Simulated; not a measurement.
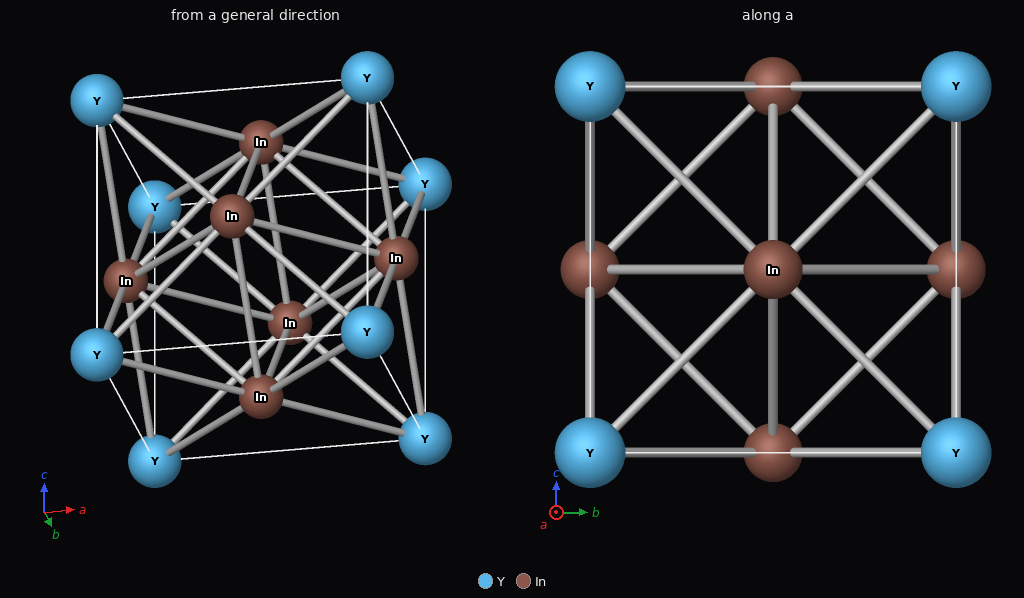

The crystal in a ball-and-stick representation, seen from a general direction and along the a axis. The box is the conventional unit cell; atoms on or close to its faces, edges and corners are drawn wherever they repeat.

Bonding distances used: In–In up to 3.46 Å, In–Y up to 3.80 Å (cut-off distances).

Question: What composition does the cell have?

Answer: YIn3. The cell holds 1 Y, 3 In, counting shared atoms by their share.

Question: Name the lattice type.

Answer: Primitive cubic.

Question: Space group?

Answer: Pm-3m (No. 221), with Y on 1a and In on 3c.

Question: Give the prototype.

Answer: Cu₃Au (L1₂) type.

Question: What extended units do the bonds make?

Answer: The bonds build a three-dimensional framework.

It goes back to a structure based on an entry of the Crystallography Open Database. The cell was then strained or its atoms displaced on purpose. It went into a calculation with the program.

At this level of theory the cell isn't at rest (stretched, at -4 GPa), so its distances can differ from those at equilibrium, the more so the softer the solid.

Run time: the PBE single point behind this (4 atoms in its input) took 9 s (wall time) on one thread (processor not recorded). The program was a development build.
